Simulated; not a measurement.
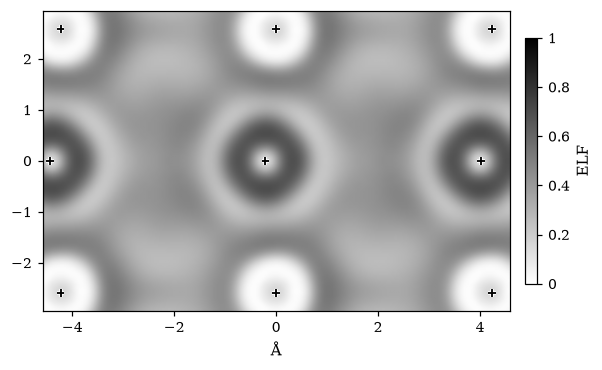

The electron localisation function on a plane through atoms (crosses mark nuclei in the plane).

Computed with an electronic-structure code, DFT PBE, scalar-relativistic, plane waves, PAW.

Candidates:
A. ZrO$_{2}$, a = 3.41 Å, b = 3.76 Å, c = 5.07 Å, α = 90.00°, β = 90.00°, γ = 90.00°. Space group Immm; changed on purpose from its base cell (strain -0.1000 x Voigt [0, 0, 0, 1, 0, 0], atoms carried along); not relaxed (largest force 0.8 eV/Å); computed pressure about 10 GPa in this cell.
B. AlRu, a = 2.99 Å, b = 4.23 Å, c = 4.23 Å, α = 90.00°, β = 90.00°, γ = 90.00°. Space group Amm2; changed on purpose from its base cell (atom 2 (Ru) moved by (-0.150, -0.150) A along y and z); not relaxed (largest force 1.8 eV/Å); computed pressure about 6 GPa in this cell; computed without spin polarisation.

Which candidate gave the map?

Candidate B: AlRu on the (110) plane of the conventional cell, which holds Al and Ru. Al–Ru (2.60 Å): the ELF is about 0.35 at the midpoint.

Run times: of two timed runs behind this (PBE single point; inputs of 2 to 3 atoms), the shorter took 2.4 s of wall time and the longer 16 s, on one thread of Intel Xeon Platinum 8488C (Sapphire Rapids). The hosts were shared with other jobs. The program was a development build.
